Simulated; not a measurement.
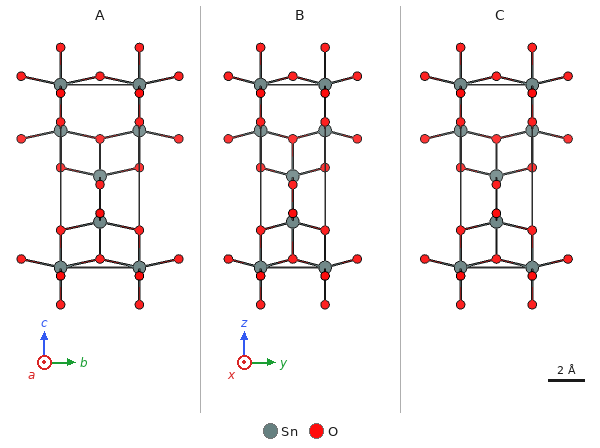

A scan of a crystal of SnO₂ (I4_1/amd): the cell is strained along y alone, with the atoms kept at their fractional coordinates. x, y and z are the Cartesian axes of the input. A ball-and-stick model of the conventional cell (2 times the calculation's cell), seen along the a axis. Lengths and directions refer to the drawn axes.

The calculation used DFT r2SCAN, scalar-relativistic, plane waves, PAW. (plane-wave cutoff 500 eV; k-point mesh 10 × 10 × 10; occupations gaussian; smearing width 0.05 eV; no spin polarisation). Energies (free energies at the smearing named) are counted from the relaxed crystal.

Order these geometries by energy, lowest first.

Lowest first: C (the strain 0.00, 0.0 meV/atom), A (the strain 0.10, 114.9 meV/atom), B (the strain −0.10, 230.6 meV/atom). Over the whole scan: of the computed points the lowest is at the strain 0.00, 0.0 meV/atom. The distortion takes the space group from I4_1/amd to Imma. At the strain −0.10 the cell of the drawing goes b 3.999 → 3.599 Å.

Run times: 10 of the runs behind this (r2SCAN single point; inputs of 6 atoms) needed 15 to 50 s of wall time each (median 44 s), on 1 to 2 threads of Arm Neoverse V2 or Intel Xeon at 2.7 GHz. The hosts were shared, so the times are rough. The program was a development build.
